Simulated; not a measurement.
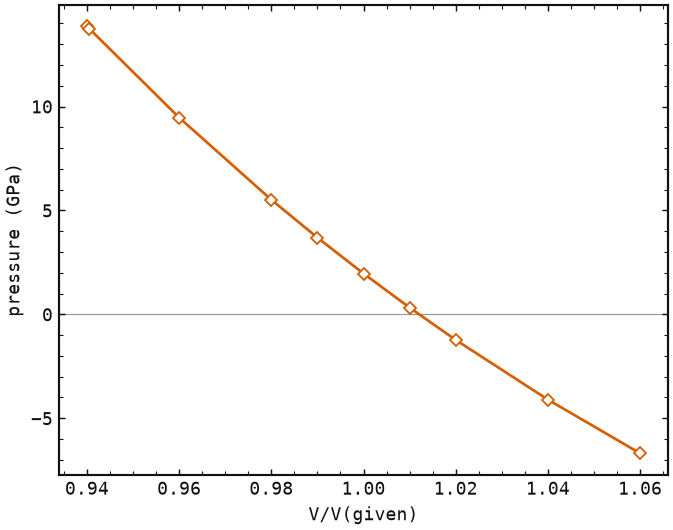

The plot gives the computed pressure against V/V(given) for AlNi, space group Pm-3m (No. 221).

Starting cell:
```xyz
2
Lattice="2.8810 0.0000 0.0000 0.0000 2.8810 0.0000 0.0000 0.0000 2.8810" Properties=species:S:1:pos:R:3 pbc="T T T"
Al    0.0000    0.0000    0.0000
Ni    1.4405    1.4405    1.4405
```

Method: periodic Kohn-Sham DFT of a crystal at fixed atoms, scaled to the stated factor times the given cell; pressure positive in compression. Level: PBE, collinear spin. The state reached is without moments.

```csv
setting,value
method,frozen-core PAW
relativity,scalar
k mesh,13×13×13
occupations,Fermi–Dirac
smearing width,0.05 eV
wave cutoff,420 eV
PAW set,soft_2
```

V(given) is 11.96 Å³/atom.

**Read off the course of the pressure.**

It falls from 13.9 GPa at V/V(given) 0.9400 to −6.7 GPa at 1.0600, and changes sign near 1.012.

**What does the calculation give for the volume at zero pressure from a fit of the pressures?**

12.1 Å³/atom.

Note: the moment on Ni can depend on the start.

The computed values:

```
V/V(given)  pressure (GPa)
    0.9400            13.9
    0.9405            13.7
    0.9600             9.5
    0.9800             5.5
    0.9900             3.7
    1.0000             2.0
    1.0100             0.3
    1.0200            -1.2
    1.0400            -4.1
    1.0600            -6.7
```

Cost: 10 timed runs behind this (inputs of 2 atoms) took 5 to 19 s of wall time each (median 6.2 s), on one thread of Intel Xeon Platinum 8488C (Sapphire Rapids). Launch command: `dft run input.yaml --threads 1 --pin off --max-ram 3072MiB --backend cpu --events-out ev --progress --plain --runs-dir out`. The hosts were shared, so the times are rough. The program was a development build.
